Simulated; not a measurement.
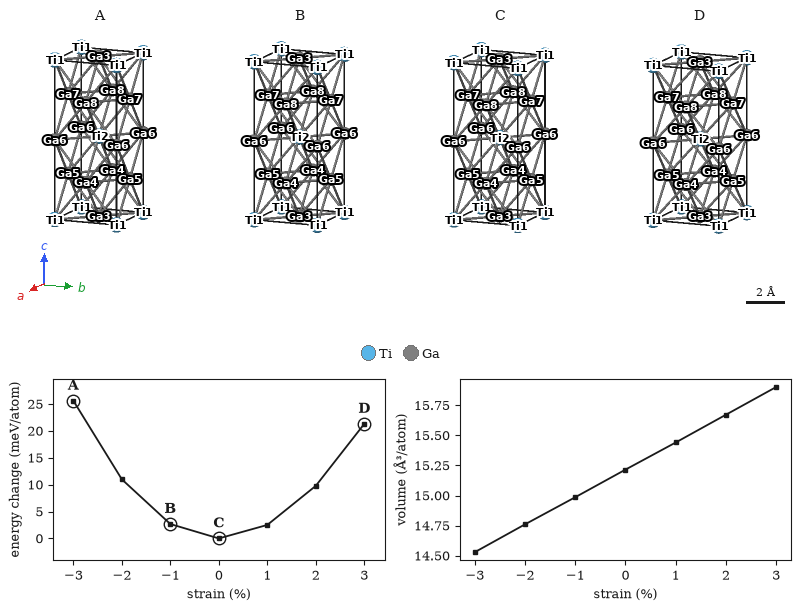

Members of a series of calculations on a crystal of TiGa3 (set up in I4/mmm), marked on the first curve. Style: ball-and-stick. Shown: the cell of the calculation, slightly off an axis.

All numbers below come from DFT PBEsol, scalar-relativistic, plane waves, PAW. Set-up: plane-wave cutoff 420 eV; k-point mesh 10 × 10 × 4; occupations gaussian; smearing width 0.1 eV; no spin polarisation.

Question: Describe the series.

Answer: Biaxial strain in the a–b plane, c and atoms relaxed. A (strain −3.0 %): energy change 25.6 meV/atom, volume 14.53 Å³ per atom. B (strain −1.0 %): energy change 2.7 meV/atom, volume 14.99 Å³ per atom. C (strain 0.0 %): energy change 0.0 meV/atom, volume 15.22 Å³ per atom. D (strain 3.0 %): energy change 21.3 meV/atom, volume 15.90 Å³ per atom. The rest compares A with D. The volume changes by +9.4 %, with a = b 3.633 → 3.858 Å (+6.2 %), c 8.805 → 8.547 Å (−2.9 %). Among the bonded contacts that change: Ga–Ti 2.569 → 2.728 Å, Ga–Ga 2.569 → 2.728 Å, Ga–Ti 2.854 → 2.879 Å.

Wall-clock times with 8 atoms in the input, where recorded: PBEsol single point, 28 s; PBEsol cell relaxation (6 runs), 2.1 to 2.5 min each. They ran on one thread of Arm Neoverse V1. Each time covers all that its run computed. The hosts were shared, so the times are rough. The program was a development build.
